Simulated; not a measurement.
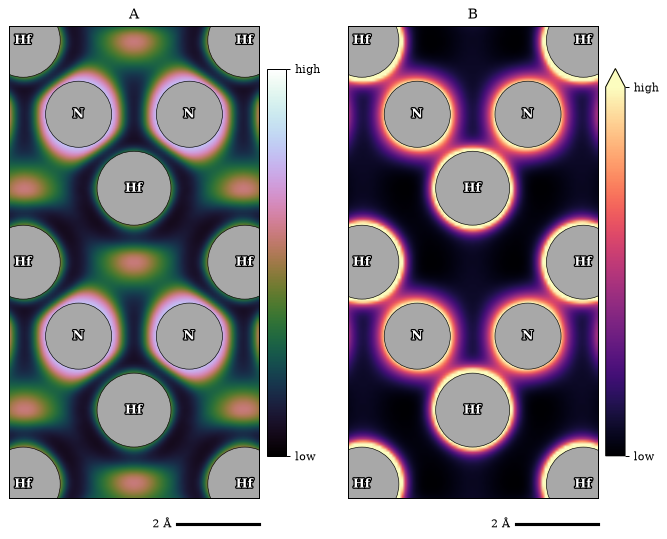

HfN: 2 fields on the (001) plane of the calculation cell, with unlabelled colour scales. Grey discs cover the atomic cores.

Space group P6₃/mmc; a cell that goes back to a database of computed crystals (as listed there, or changed since), not necessarily the ambient phase.

Level of theory: DFT r2SCAN, scalar-relativistic, plane waves, PAW.

Q: The panels show electron localisation function and valence pseudo-density in some order. Assign them.

A: Panel A: electron localisation function. Panel B: valence pseudo-density. From the grid: Hf–N (2.27 Å): ρ is about 0.51 e/Å³ halfway; the ELF peaks at about 0.80 in the valence shell of N, 0.7 Å from its nucleus, and is about 0.15 at the midpoint (no shared electron pair shows on this line).

Run time: the r2SCAN cell relaxation behind this (12 atoms in its input) took 3 min on 2 threads of Arm Neoverse V1, with a peak memory of 1 GiB. The host was shared, and the program was a development build.
